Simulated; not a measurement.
Start from this file.

```cif
data_structure
_symmetry_space_group_name_H-M 'P m -3 m'
_symmetry_Int_Tables_number 221
_cell_length_a 3.5365
_cell_length_b 3.5365
_cell_length_c 3.5365
_cell_angle_alpha 90.000
_cell_angle_beta 90.000
_cell_angle_gamma 90.000
_cell_volume 44.23
loop_
_atom_site_label
_atom_site_type_symbol
_atom_site_symmetry_multiplicity
_atom_site_Wyckoff_symbol
_atom_site_fract_x
_atom_site_fract_y
_atom_site_fract_z
_atom_site_occupancy
Ga1 Ga 1 a 0.00000 0.00000 0.00000 1
Ni1 Ni 3 c 0.50000 0.00000 0.50000 1
```

Question: Interpret the file: composition, symmetry and coordination.

Answer: The solid is GaNi3. It belongs to space group Pm-3m (No. 221) and has a primitive cubic lattice. Structure type: Cu₃Au (L1₂) type. It has 4 atoms to the cell (1 Ga, 3 Ni). Each Ga atom is coordinated by twelve Ni in a cuboctahedral arrangement at 2.50 Å. Ni is linked to eight Ni and four Ga in a cuboctahedral arrangement (2.50 Å to Ni, 2.50 Å to Ga). The bonds build a three-dimensional framework.

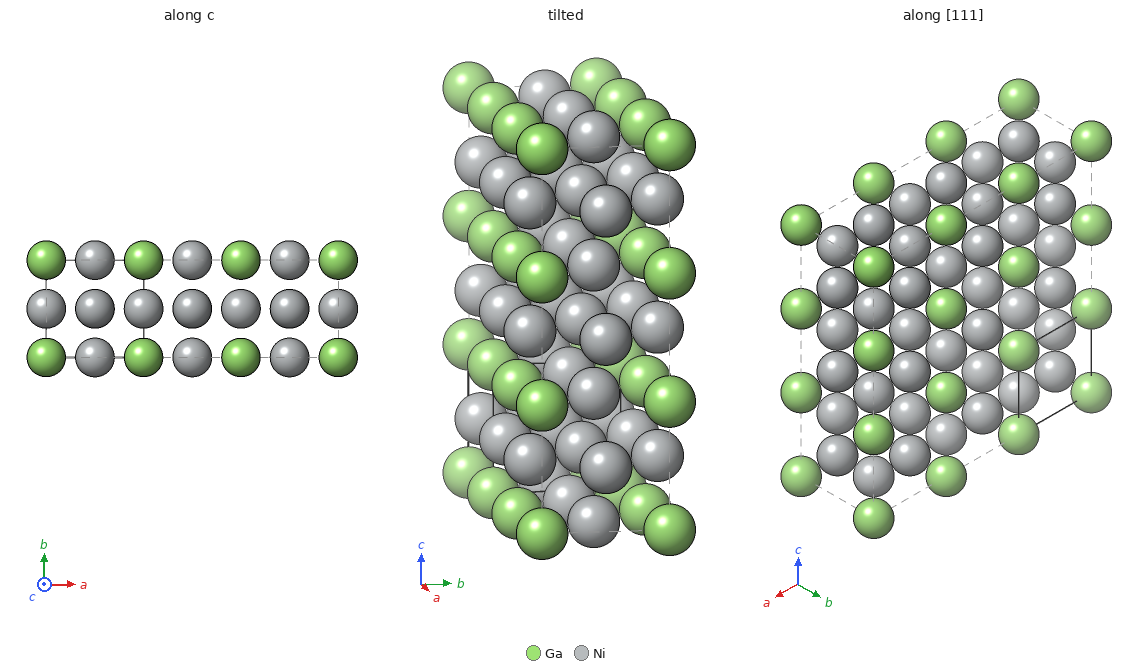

Structure drawing (spheres-only), viewed along the c axis, slightly off an axis and along [111]. The structure is repeated 3×1×3 times; solid lines mark one conventional unit cell. Colours: gallium green, nickel light grey.

It goes back to a structure listed in the Materials Project. Earlier steps of the study, as a rule a relaxation of our own, may have changed the cell and positions, so they can lie some per cent off the listed ones. An electronic-structure calculation with the program was run on it.

At this level of theory the run's own cell isn't at rest (compressed, at 8 GPa), so its distances can differ from those at equilibrium, the more so the softer the solid.

The run behind this (4 atoms in its input) took 27 s of wall time on 2 threads of Arm Neoverse V1, with a peak memory of 0.69 GiB. Launch command: `dft run input.yaml --threads 2 --pin off --max-ram 6144MiB --backend cpu --events-out ev --progress --plain --runs-dir out`. The host was shared, so the time is rough. The program was a development build.
